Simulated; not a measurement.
System: TiBr₂.

Space group P-3m1; not relaxed (largest force 0.3 eV/Å); the calculation finds a residual pressure of about −4 GPa at this fixed cell. It comes out metallic at this level (no spin, no Hubbard term), which in such compounds can be an artefact.

```
Ti Br
1.0
     3.62900    0.00000    0.00000
    -1.81450    3.14281    0.00000
     0.00000    0.00000    6.49200
Ti Br
1 2
Cartesian
  0.0000 0.0000 0.0000
  0.0000 2.0952 1.6230
  1.8145 1.0476 4.8690
```

These are results of an electronic-structure code, DFT PBEsol, scalar-relativistic, plane waves, PAW, not measurements.

### What makes up the frontier states of this crystal?

The calculation finds no gap at the Fermi level (semilocal functionals can close small gaps). The states at the Fermi level: Ti 3d (90 %) by Löwdin projection on a minimal orbital set; in space Ti about 70 % and Br about 30 %. The two measures disagree here: the projection uses a minimal set of atomic orbitals, while the spatial cells share out diffuse density by volume.

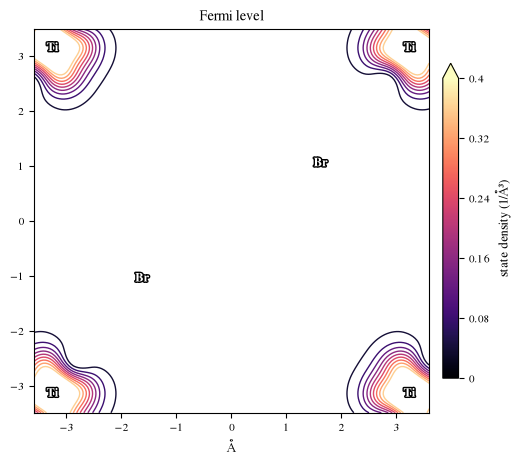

Computed densities of these states (window −0.25 to +0.25 eV about the Fermi level) on the (110) plane of the conventional cell.

Core electrons are frozen (PAW), so the fields are smoothed inside the atomic spheres.

Run time: 8.3 s on 1 thread of Arm Neoverse N1, on a shared host, peak memory 0.36 GiB.
